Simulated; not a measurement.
A series of calculations on PtS$_{2}$

## 1. Relaxation

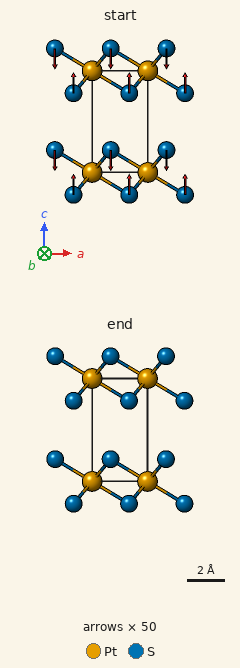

The structure of a crystal of PtS$_{2}$ (built on the PtS2-type type) before (top) and after (bottom) a relaxation, at one scale. The red arrows give the displacements (the part carried along by the change of the cell is left out), magnified 50 times.

A ball-and-stick model of the cell of the calculation, seen along the b axis.

Case: volume × 1.020.

The calculation used DFT r2SCAN, scalar-relativistic, plane waves, PAW.

Input
```yaml
crystal:
  lattice:
    - [3.5713312291, 0.0, 0.0]
    - [-1.7856656145, 3.0928635698, 0.0]
    - [0.0, 0.0, 5.6327508704]
  atoms:
    - { symbol: Pt, position: [0.0, 0.0, 0.0] }
    - { symbol: S, position: [0.3333333333, 0.6666666667, 0.2204225226] }
    - { symbol: S, position: [0.6666666667, 0.3333333333, 0.7795774774] }
basis:
  ecutwfc: 500
  ecutrho_ratio: 4
kpoints:
  mp_grid: { grid: [8, 8, 4] }
hamiltonian:
  xc: r2scan
scf:
  occupations: { method: gaussian, width: 0.05 }
output:
  forces: true
  stress: true
  eigenvalues: true
relax:
  f_tol: 0.01
  max_steps: 40
  cell: { stress_tol: 0.1, fix: [volume] }
```

Command:
```bash
dft run input.yaml --threads 4 --pin off --max-ram 7168MiB --backend cpu --events-out ev --progress --plain --runs-dir out
```

> What changed between the two?

After 2 accepted moves (3 points after the start) the energy has fallen by 2.9 meV per atom. Largest force component: 0.26 eV/Å at the start, 0.00053 eV/Å at the end. Pressure: −2.40 GPa at the start and −0.17 GPa at the end. The SCF was repeated once at an unchanged geometry on a basis and grid sized afresh for the cell, which shifted the energy by less than 0.05 meV per atom at most. The largest moves relative to the cell, 0.024 Å, are those of S2 and S3. S3 goes along +c. Pt stays in place. The drawn cell changes at constant volume: a = b 3.571 → 3.548 Å (−0.7 %), c 5.633 → 5.707 Å (+1.3 %). Near-neighbour distances that change, for instance: Pt1–S2 2.407 → 2.392 Å. The space group stays P-3m1 (No. 164). Cost: 5.7 s on 4 threads of Arm Neoverse V2, on a shared host, peak memory 0.52 GiB.

Limits of the set-up: without a dispersion correction the spacing of layers or molecules that only dispersion holds together is unreliable.

## 2. Relaxation

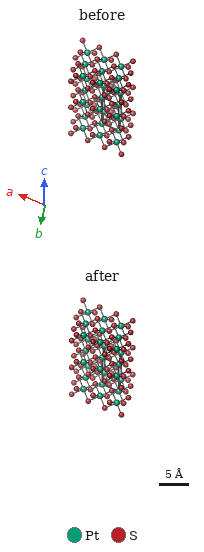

The structure of crystalline PtS2 (built on the PtS2-type type) before (top) and after (bottom) a relaxation, at one scale.

A ball-and-stick model of the cell of the calculation, repeated 2 × 2 × 2 with one cell outlined, seen from a free direction.

Case: volume 20.466 Å^3/atom.

Method: DFT r2SCAN, scalar-relativistic, plane waves, PAW. Set-up: plane-wave cutoff 500 eV; k-point mesh 8 × 8 × 4; occupations gaussian; smearing width 0.05 eV; no spin polarisation; cell relaxed at fixed volume; force threshold 0.04 eV/Å; at most 40 steps.

**What changed between the two?**

The largest moves relative to the cell, 0.052 Å, are those of S atoms. Pt stays in place. The drawn cell changes at constant volume: a = b 3.603 → 3.550 Å (−1.5 %), c 5.461 → 5.625 Å (+3.0 %). Near-neighbour distances that change, for instance: Pt–S 2.426 → 2.392 Å. The space group stays P-3m1 (No. 164). Over 2 accepted moves (3 points after the start) the energy falls by 14.2 meV per atom. Largest force component: 0.55 eV/Å at the start, 0.0069 eV/Å at the end. The pressure goes from −4.90 to −0.16 GPa. The SCF was repeated once at an unchanged geometry on a basis and grid sized afresh for the cell, which shifted the energy by less than 0.05 meV per atom at most.

Limits of the set-up: without a dispersion correction the spacing of layers or molecules that only dispersion holds together is unreliable.

## 3. A change

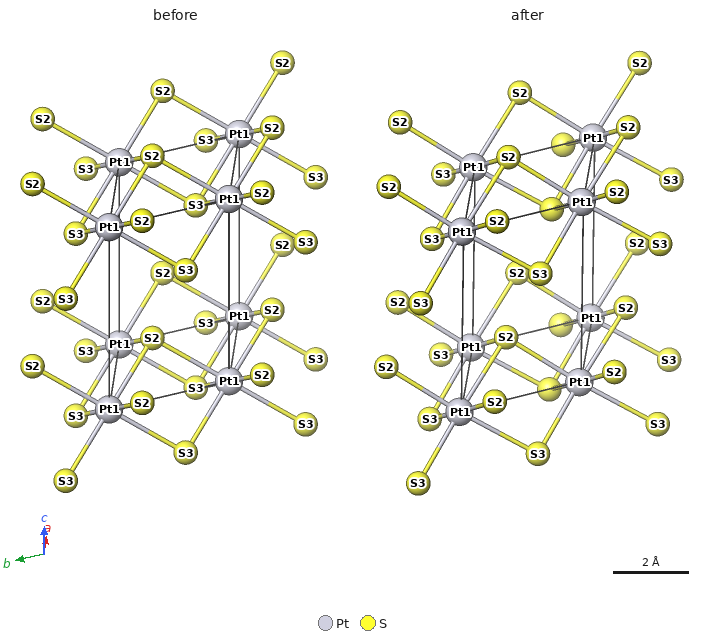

Left: solid PtS2 (built on the PtS2-type type). Right: the same structure after one change, at the same scale. Style: ball-and-stick. Shown: the cell of the calculation, from a free direction.

Level of theory: DFT r2SCAN, scalar-relativistic, plane waves, PAW. Settings: plane-wave cutoff 500 eV; k-point mesh 8 × 8 × 4; occupations gaussian; smearing width 0.05 eV; no spin polarisation.

**What distinguishes the right structure from the left one?**

The cell is strained by +0.7 % along [1 −3 1], +0.1 % along [2 1 −1], −2.4 % along [2 2 1] (volume −1.6 %) and atoms are displaced by up to 0.07 Å (root mean square over those that move 0.06 Å) relative to the cell: Pt1 0.05 Å roughly along [0 3 −1], S2 0.07 Å along [2 −1 2]. No relaxation follows.

**How do the computed properties respond?**

The energy rises by 27.9 meV per atom. Pressure: 0.1 GPa before, 0.0 GPa after. The principal stresses (compression positive) are 3.1 GPa roughly along [1 1 0], 1.1 GPa along [2 −1 −2], −4.1 GPa along [1 −1 1]. The largest force is 1.3 eV/Å, on Pt1, roughly along [−1 −3 1]. The forces mostly point back along the displacements (cosine −0.81). Some distances before and after: Pt–S 2.391 → 2.335 to 2.508 Å. The space group (tolerance 0.01 Å) goes from P-3m1 (No. 164) to P1 (No. 1).

Limits of the set-up: without a dispersion correction the spacing of layers or molecules that only dispersion holds together is unreliable.

## 4. Distortion

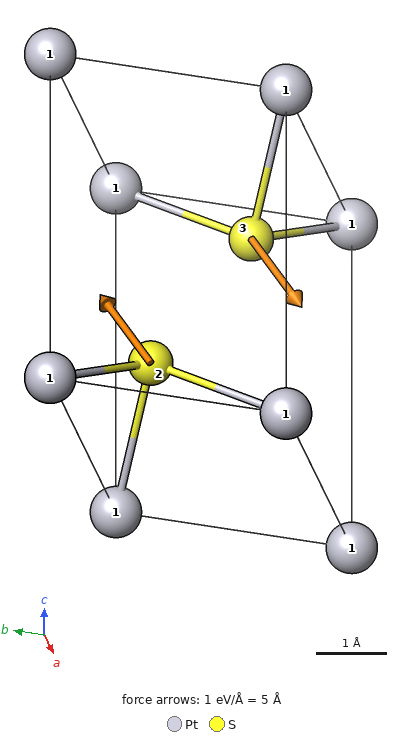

A changed version of solid PtS$_{2}$ (built on the PtS2-type type), with the computed forces as orange arrows. Besides, the cell is strained by −1.4 % along c, −2.0 % along [1 2 0], none along the third axis (volume −3.3 %). The picture is a ball-and-stick view of the cell of the calculation, seen from a free direction.

These are results of an electronic-structure code, DFT r2SCAN, scalar-relativistic, plane waves, PAW, not measurements. Set-up: plane-wave cutoff 500 eV; k-point mesh 8 × 8 × 4; occupations gaussian; smearing width 0.05 eV; no spin polarisation.

Question: Where do the forces point?

Answer: The S atoms are displaced by 0.02 Å relative to the cell: S3 0.02 Å along −c. No relaxation follows. It costs 7.0 meV per atom. Pressure: −0.1 GPa before, 3.2 GPa after. The principal stresses (compression positive) are 5.9 GPa roughly along [1 2 0], 2.0 GPa along a, 1.7 GPa along [1 2 −3]. The largest forces, 0.31 eV/Å, act on S2 and S3; on S2 it points along [1 2 2]. Near-neighbour distances before and after: Pt–S 2.391 → 2.356 to 2.382 Å. The space group (tolerance 0.01 Å) goes from P-3m1 (No. 164) to C2/m (No. 12).

Limits of the set-up: without a dispersion correction the spacing of layers or molecules that only dispersion holds together is unreliable.
